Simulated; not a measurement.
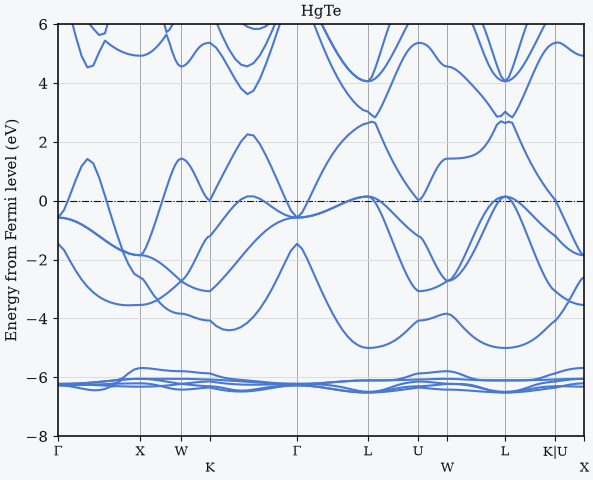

Band structure. Energies are counted from the Fermi level.

> Which Bravais lattice do the labels of the path belong to?

A face-centred cubic lattice: the path Γ–X–W–K–Γ–L–U–W–L–K|U–X runs through the special points of its Brillouin zone.

System: rocksalt HgTe, space group Fm-3m (No. 225), 2 atoms in the primitive cell.

Space group Fm-3m (No. 225). a = 6.360 Å, b = 6.360 Å, c = 6.360 Å, α = 90.00°, β = 90.00°, γ = 90.00°
```
atom  site  symmetry       x       y       z
  Hg    4a      m-3m  0.0000  0.0000  0.0000
  Te    4b      m-3m  0.5000  0.0000  0.0000
```

Method: PBEsol, built-in PAW, no spin polarisation, no spin-orbit coupling, 7×7×7 k mesh, 420 eV cutoff, Fermi-Dirac smearing of 0.05 eV.

> Metal, semiconductor or insulator?

A metal: 3 bands cross the Fermi level along this path.

> Which levels at W lie nearest to the Fermi level?

At W the nearest levels lie 2.73 eV below and 1.43 eV above the Fermi level.

Spin-orbit coupling is left out, which matters for Hg and Te. The PAW data sets were made with another functional. The cell is at −6 GPa in this functional. The usual form of HgTe is zincblende.

Cost: the PBEsol band structure behind this (2 atoms in its input) took 3.3 s of wall time on 2 threads of Arm Neoverse V1, with a peak memory of 0.38 GiB. The command was `dft run input.yaml --threads 2 --pin off --max-ram 5632MiB --backend cpu --events-out ev --progress --plain --runs-dir out`. The host was shared, so the time is rough. The program was a development build.
